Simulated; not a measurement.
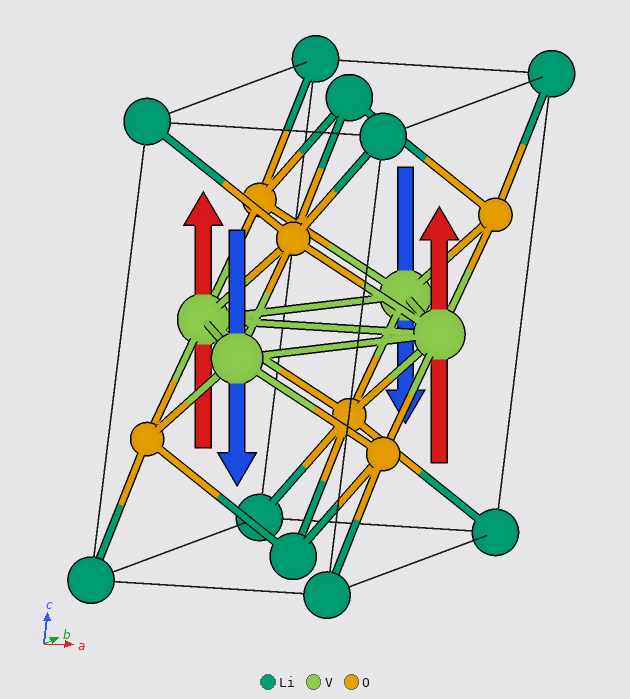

Crystal structure, ball-and-stick style, seen slightly off an axis. Atoms at the boundary of the cell (the run's own, in a reduced setting) (the box) are drawn once for each face, edge or corner they touch. Arrows are the site magnetic moments above 0.25 μB (those induced on non-metal atoms are left out); longer means larger, and red and blue are up and down (without spin-orbit coupling the axis itself is arbitrary).

This is the lowest state found for LiVO₂. All computed values are from the program, DFT, PAW plane waves, PBE+U. Settings: a 420 eV plane-wave basis, k-points about 0.37 Å⁻¹ apart, Fermi-Dirac smearing of 0.042 eV, U_eff = 2.44 eV on V d, collinear spins.

### Read the magnetic state from the picture.

Antiferromagnetic (within this cell). Site moments: 1 V +1.4 μB and 1 V −1.4 μB. The net spin moment of the whole cell is 0.0 μB.

About the cell: it is a structure as deposited in the Crystallography Open Database, scaled to 96.9 % of the listed volume, and it is unrelaxed. The program was used for an electronic-structure calculation on it.

At this level of theory the cell isn't at rest (compressed, at 26 GPa and force components up to 1.8 eV/Å), so its distances can differ from those at equilibrium, the more so the softer the solid, and its magnetic state may change on relaxation.

The run behind this (8 atoms in its input) needed 3.6 min of wall time on one thread of Intel Xeon Platinum 8259CL (Skylake/Cascade Lake). The command was `dft run input.yaml --threads 1 --pin off --max-ram 2560MiB --backend cpu --events-out ev --progress --plain --runs-dir out`. The host was shared with other jobs. The program was a development build.
